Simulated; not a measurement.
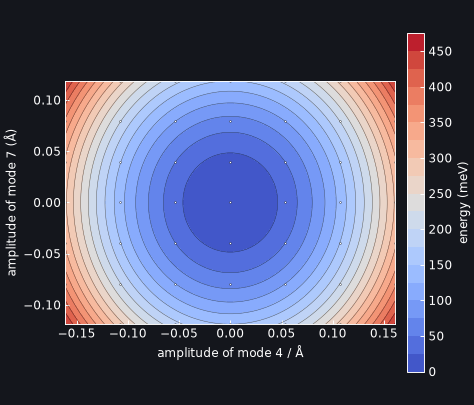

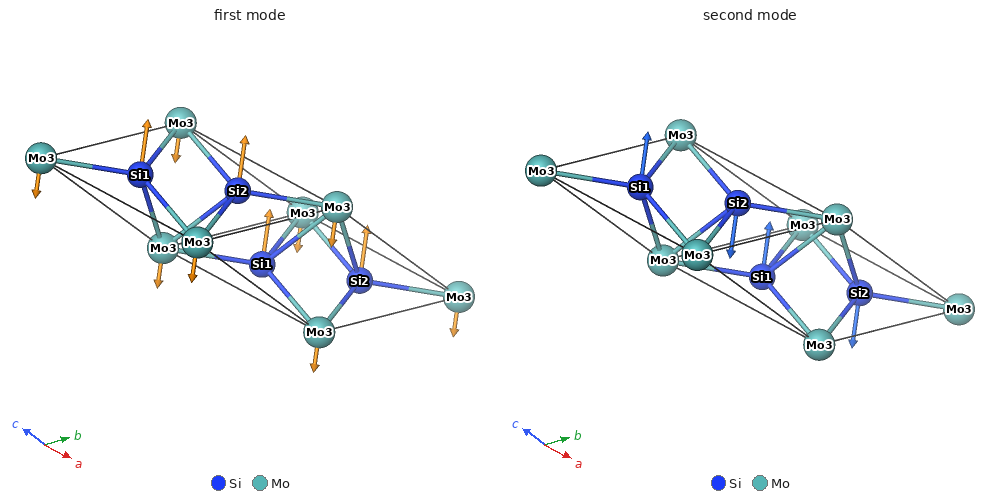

Energy landscape of Si₂Mo (I4/mmm, No. 139; 3 atoms in the cell). 
- The energy is mapped over two normal modes frozen in (zone-centre modes of the 3-atom cell of this scan).
- First axis: amplitude of mode 4 (267 cm⁻¹), largest displacement. Second axis: amplitude of mode 7 (320 cm⁻¹), largest displacement.
- Nothing is relaxed (the cell and all other modes fixed).
- Grid: 7 × 7 points; 16 points were computed and 33 follow by symmetry.
- Points are written as (first, second).
- All energies are given in meV per cell relative to the lowest grid point.
- Theory: DFT PBE, scalar-relativistic, plane waves, PAW. Settings: cutoff 420 eV, k-mesh 18×18×18, gaussian smearing 0.15 eV, no spin polarisation.

The picture shows filled contours, dots at the grid points. Between grid points the surface is interpolated. The second picture is the structure at the lowest point

Where are the wells?

The lowest grid point is at (0.000 Å, 0.000 Å). It is the only kind of minimum in the scanned range. The highest grid point, (−0.161 Å, −0.119 Å), lies 452 meV above the lowest.

Each point was launched as `dft run input.yaml --threads 2 --pin off --max-ram 4096MiB --backend cpu --events-out ev --progress --plain --runs-dir out`. Time for the 16 points that were run: 8.8 min on 2 threads of Arm Neoverse V2 (shared host).

PAW datasets: the set soft_1.
